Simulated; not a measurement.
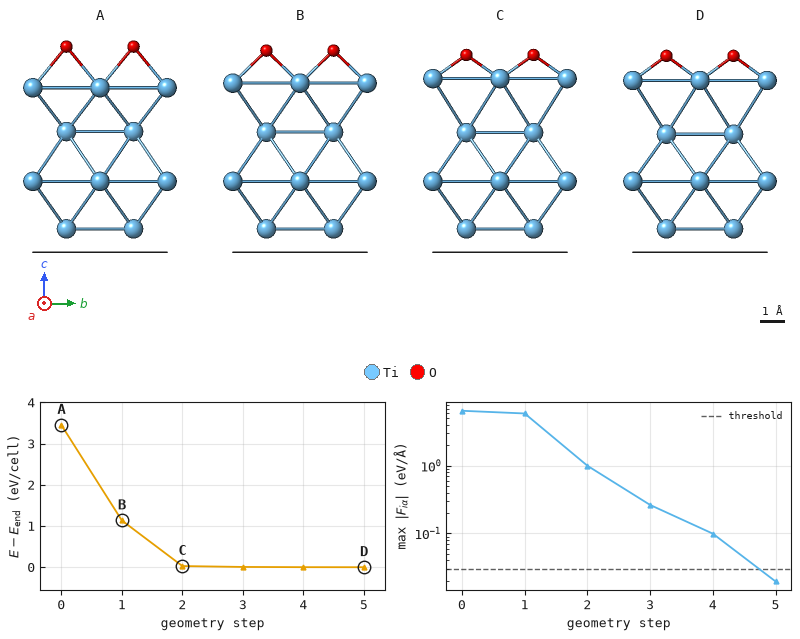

Frames of a constrained relaxation of a slab of composition Ti4O (cut from the Fm-3m phase), marked on the history of the run. The picture is a ball-and-stick view of the 2 × 2 repeat of the cell, outlined in the plane, without the vacuum, seen along the a axis.

Case: O put at a bridge Ti-Ti site. The slab is the (1 0 0) face of Ti with O on it. 2 atoms are held fixed.

These are results of DFT PBEsol, scalar-relativistic, plane waves, PAW, not measurements. (plane-wave cutoff 420 eV; k-point mesh 10 × 10 × 1; occupations gaussian; smearing width 0.1 eV; no spin polarisation; dipole correction; atoms relaxed in a fixed cell; force threshold 0.03 eV/Å; at most 70 steps)

What happens along the run?

Over 5 geometry steps the energy falls by 3.454 eV per cell of the calculation. The largest force component left free by the constraints goes from 6.5 to 0.02 eV/Å. The atom that moves furthest is the O atom (0.40 Å along the normal (−c)). Largest moves by element: O 0.40 Å, Ti 0.31 Å. The lattice vectors keep their values. Among the contacts that change: O–Ti 2.270 → 1.778 Å, Ti–Ti 2.760 → 3.063 Å, Ti–Ti 2.940 → 2.859 Å. Among the angles between lasting bonds that change: Ti–O–Ti 78.3° → 107.5°. Cost: 2.6 min on 1 thread of Intel(R) Xeon(R) Platinum 8375C CPU @ 2.90GHz (Ice Lake) (shared host), peak memory 0.56 GiB. From step 0 to 1: a Ti atom moves most (0.20 Å), energy −2.319 eV per cell of the calculation. From step 1 to 2: a Ti atom moves most (0.20 Å), energy −1.107 eV per cell of the calculation. From step 2 to 5: a Ti atom moves most (0.08 Å), energy −28.1 meV per cell of the calculation.

```json
{"step": "0", "E − E(0), meV/atom": "0.00", "largest force component, eV/Å": "6.4824"}
{"step": "1", "E − E(0), meV/atom": "-463.74", "largest force component, eV/Å": "5.9136"}
{"step": "2", "E − E(0), meV/atom": "-685.09", "largest force component, eV/Å": "1.0005"}
{"step": "3", "E − E(0), meV/atom": "-689.40", "largest force component, eV/Å": "0.2639"}
{"step": "4", "E − E(0), meV/atom": "-690.48", "largest force component, eV/Å": "0.0995"}
{"step": "5", "E − E(0), meV/atom": "-690.72", "largest force component, eV/Å": "0.0196"}
```

Limits of the set-up: the periodic images lie only 2.9 Å apart, so the values are limited by the cell's size.
